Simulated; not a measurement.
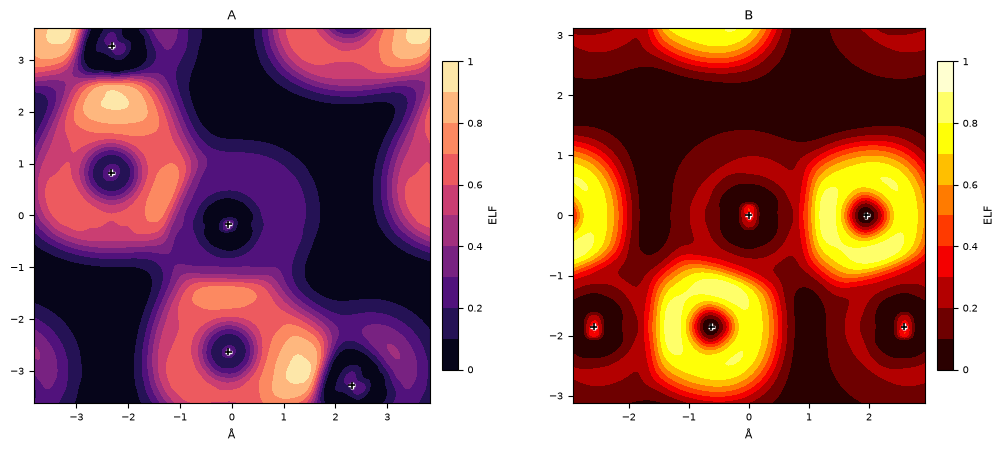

The electron localisation function of 2 systems, each on a plane through atoms (crosses mark nuclei in the plane).

These are results of an electronic-structure code, DFT PBEsol, scalar-relativistic, plane waves, PAW, not measurements.

System 1: AlGaAs2, the (11̄0) plane of the conventional cell. Space group P1; a cell that goes back to a database of computed crystals (as listed there, or changed since), not necessarily the ambient phase.

System 2: GaN, the (110) plane of the conventional cell. Space group P6₃mc; computed pressure about −2 GPa in this cell.

```xyz
4
Lattice="3.2062 0.0000 0.0000 -1.6031 2.7767 0.0000 0.0000 0.0000 5.1659" Properties=species:S:1:pos:R:3 pbc="T T T"
Ga    1.6031    0.9256    5.1569
Ga    0.0000    1.8511    2.5740
N     1.6031    0.9256    1.9462
N     0.0000    1.8511    4.5291
```

**Match each panel to its system.**

Panel A is system 1, AlGaAs2: the plane holds Al, Ga and As. Al–As (2.45 Å): the ELF peaks at about 0.90 between the atoms (a shared electron pair). Panel B is system 2, GaN: the plane holds Ga and N. Ga–N (1.95 Å): the ELF peaks at about 0.85 in the valence shell of N, 0.7 Å from its nucleus, and is about 0.45 at the midpoint.

Wall-clock times with 4 atoms in the input: PBEsol cell relaxation, 8.6 s on 4 threads; PBEsol single point, 98 s on 2 threads. They ran on Intel Xeon Platinum 8124M (Skylake/Cascade Lake). The times give a sense of scale, and aren't a controlled comparison. The hosts were shared, and the program was a development build.
